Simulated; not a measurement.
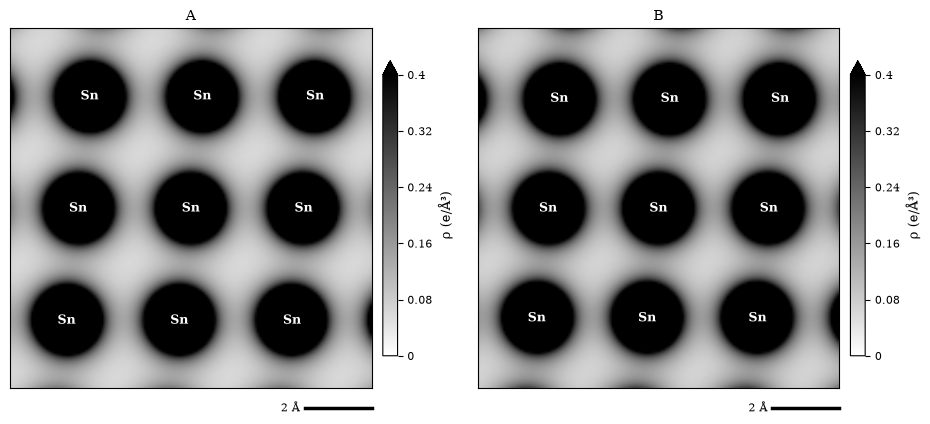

Sn. The valence pseudo-density of two cells that differ in size, on the (001) plane of each (indices in the axes of the calculation cell), at one length scale and on one colour scale: A has 25.7 Å³ an atom and B 24.1.

The calculation used an electronic-structure code, DFT PBEsol, scalar-relativistic, plane waves, PAW.

The larger cell:

```
CELL_PARAMETERS angstrom
-1.60099 1.60099 2.50828
1.60099 -1.60099 2.50828
1.60099 1.60099 -2.50828
ATOMIC_POSITIONS crystal
Sn 0.00000 0.00000 0.00000
```

The smaller cell: a = 3.308 Å, b = 3.308 Å, c = 3.308 Å, α = 123.44°, β = 123.44°, γ = 84.14°.

> What does the compression do to the bonding and the properties?

From the larger cell to the smaller, one Sn–Sn contact goes from 3.38 to 3.31 Å, and the density at its midpoint from 0.14 to 0.16 e/Å³; the pressure goes from 1.8 to 7 GPa.

Of two timed runs behind this (PBEsol fixed-volume relaxation), the shorter needed 15 s of wall time and the longer 22 s, on one thread of Arm Neoverse V2 or Intel Xeon Platinum 8259CL (Skylake/Cascade Lake). The hosts were shared with other jobs. The program was a development build.
